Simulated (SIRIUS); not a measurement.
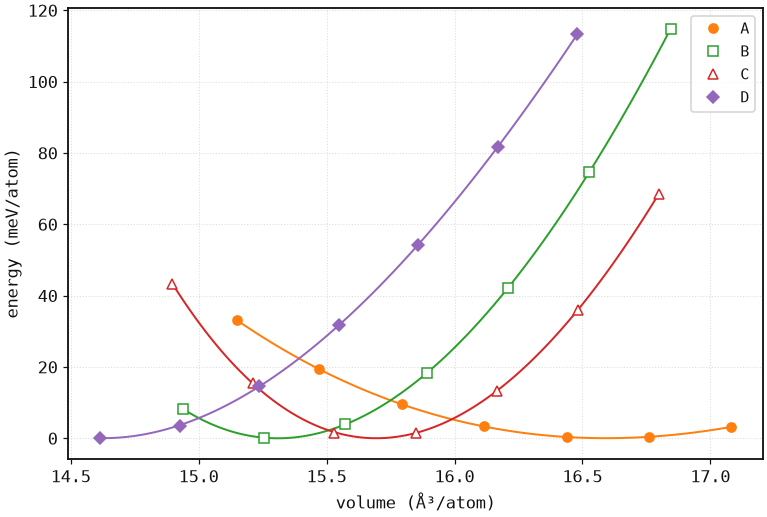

Plotted: energy against volume, with one curve for each element, for Al, Mo, Pd and W (all in space group Im-3m (No. 229)). The labels are replaced by letters.

Computed with SIRIUS 7.12.0: all-electron LAPW DFT, no spin polarisation; energies at scaled volumes of the given cell, shape and fractions fixed, counted from the fit's minimum, third-order Birch-Murnaghan fit. Level: PBEsol.

- k mesh: 12×12×12
- occupations: Fermi–Dirac
- smearing width: 0.05 eV
- potentials: all electron FP LAPW

### Which letter stands for which compound?

A: Al; B: Mo; C: W; D: Pd.

Limits of the calculation: the fit and the printed pressures don't fully agree, or the minimum lies near the end of the range (Pd).

Time and hardware: 4 timed runs behind this (PBEsol equation of state) took 72 s to 9 min of wall time each, on one thread of various AMD EPYC, Arm Neoverse and Intel Xeon processors. The hosts were shared with other jobs, which can slow a run.
